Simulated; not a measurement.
MoS2

The calculation's input:

```
crystal:
  lattice:
    - [3.1414322073, 0.0, 0.0]
    - [-1.5707161036, 2.8837937016, 0.0]
    - [0.0, 0.0, 12.5788196111]
  atoms:
    - { symbol: Mo, position: [0.3333333333, 0.6666666667, 0.25] }
    - { symbol: Mo, position: [0.6666666667, 0.3333333333, 0.75] }
    - { symbol: S, position: [0.3333333333, 0.6666666667, 0.6260538431] }
    - { symbol: S, position: [0.6666666667, 0.3333333333, 0.1260538431] }
    - { symbol: S, position: [0.3333333333, 0.6666666667, 0.8739461569] }
    - { symbol: S, position: [0.6666666667, 0.3333333333, 0.3739461569] }
basis:
  ecutwfc: 420
kpoints:
  mp_grid: { grid: [12, 12, 2] }
hamiltonian:
  xc: pbesol
scf:
  occupations: { method: gaussian, width: 0.05 }
output:
  forces: true
  stress: true
  eigenvalues: true
  write_density: true
  write_potential: true
  elf: true
  volumetric_format: npy
```

Command:

```sh
dft run input.yaml --threads 1 --pin off --max-ram 2560MiB --backend cpu --events-out ev --progress --plain --runs-dir out
```

Below, planes, directions and counts refer to the conventional cell (a = 3.14 Å, b = 5.77 Å, c = 12.58 Å, α = 90.00°, β = 90.00°, γ = 90.00°).

Space group Cmcm; changed on purpose from its base cell (strain +0.0600 x Voigt [0, 1, 0, 0, 0, 0], atoms carried along); not relaxed (largest force 0.6 eV/Å); computed pressure about −7 GPa in this cell; computed without spin polarisation.

Theory: DFT PBEsol, scalar-relativistic, plane waves, PAW.

> What can the converged valence pseudo-density and electron localisation function tell about the bonding?

Mo–S (2.48 Å): ρ at the midpoint is about 0.53 e/Å³; the ELF peaks at about 0.85 in the valence shell of S, 0.8 Å from its nucleus, and is about 0.45 at the midpoint.

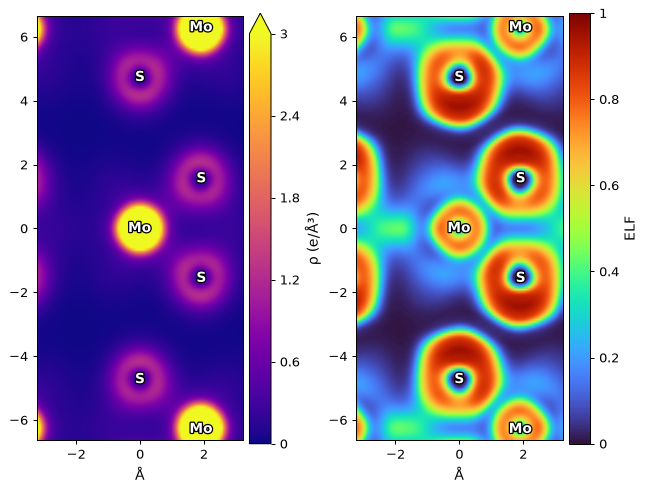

Computed valence pseudo-density and electron localisation function on the (100) plane of the conventional cell, in this order. 

The density is the valence pseudo-density of a PAW calculation; it isn't the true density close to the nuclei.

Time and hardware: the PBEsol single point behind this (6 atoms in its input) needed 13 s on one thread of Intel Xeon Platinum 8488C (Sapphire Rapids), with a peak memory of 0.56 GiB. The host was shared, and the program was a development build.
